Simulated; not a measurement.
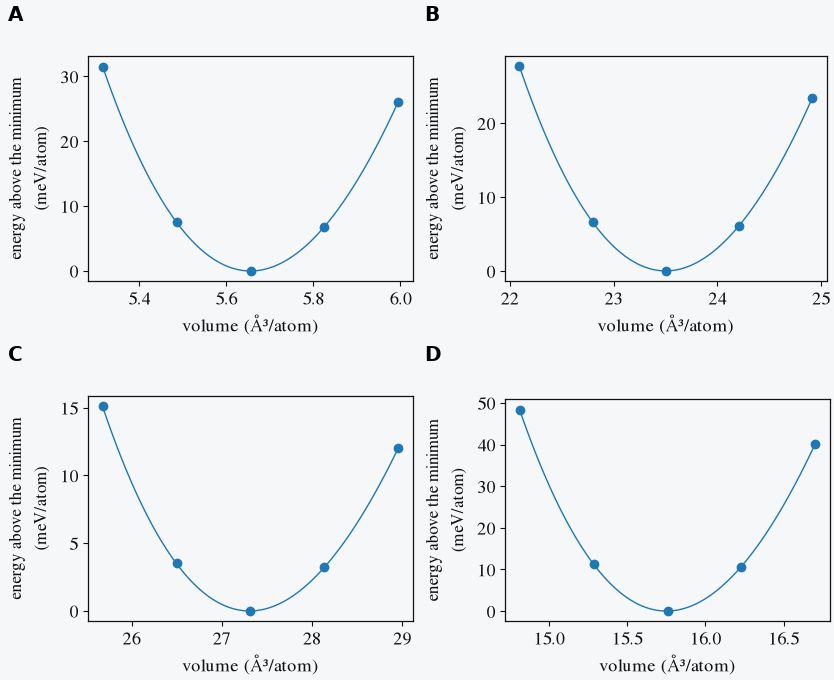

Each panel shows the energy above the minimum against volume for one of these solids: C, P6_3/mmc (No. 194); CuI, F-43m (No. 216); NbRu, Pm-3m (No. 221); Zr, P6_3/mmc (No. 194).

How it was computed, with an electronic-structure code: third-order Birch-Murnaghan fit to density functional energies at scaled volumes of the given relaxed cell, shape and atoms relaxed at each volume (as far as symmetry leaves them free); energies count from the fitted minimum; plane waves with PAW datasets, Γ-centred k mesh. Level: r2SCAN, no spin polarisation.

> Which panel belongs to which solid?

A is C (energy above the minimum from 0.0 meV/atom to 31.5 meV/atom, V0 5.656 Å³/atom, B0 451 GPa); B is Zr (energy above the minimum from 0.0 meV/atom to 27.7 meV/atom, V0 23.5 Å³/atom, B0 96.1 GPa); C is CuI (energy above the minimum from 0.0 meV/atom to 15.1 meV/atom, V0 27.31 Å³/atom, B0 43.8 GPa); D is NbRu (energy above the minimum from 0.0 meV/atom to 48.4 meV/atom, V0 15.75 Å³/atom, B0 248 GPa).

Cost: 20 of the runs behind this (inputs of 2 to 4 atoms) took 7.8 to 71 s of wall time each (median 11 s), on one thread of various Arm Neoverse and Intel Xeon processors. The hosts were shared, so the times are rough. The program was a development build.
